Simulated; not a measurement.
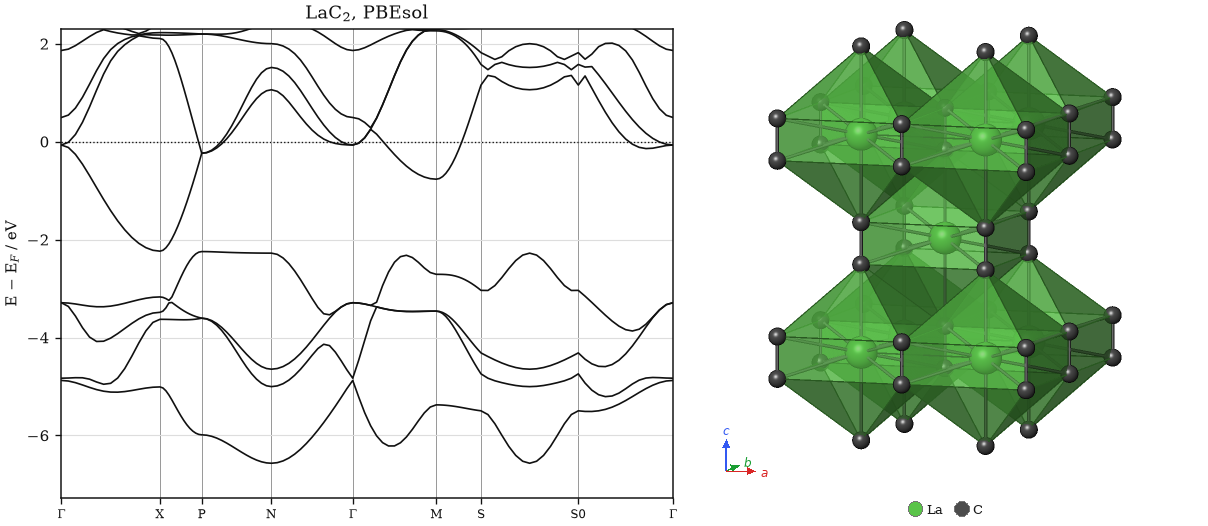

Band structure of LaC$_{2}$, space group I4/mmm (No. 139), 3 atoms in the cell, beside the structure. DFT, PBEsol, all-electron LAPW, scalar-relativistic, no spin polarisation, 15×15×15 k mesh. Energies are counted from the Fermi level. The path runs straight from each named point to the next.

A metal: 2 bands cross the Fermi level along this path. Bands cross the Fermi level on Γ–X, X–P, P–N, N–Γ, Γ–M, M–S and S0–Γ, and not on S–S0. At S the nearest levels lie 3.04 eV below and 1.16 eV above the Fermi level.

The atoms aren't at rest in this cell (largest force 1.3 eV/Å), so the relaxed material can differ.

Run time: the run behind this took 3.9 min of wall time on one thread of Intel Xeon 6975P-C (Granite Rapids). Shared host; development build.
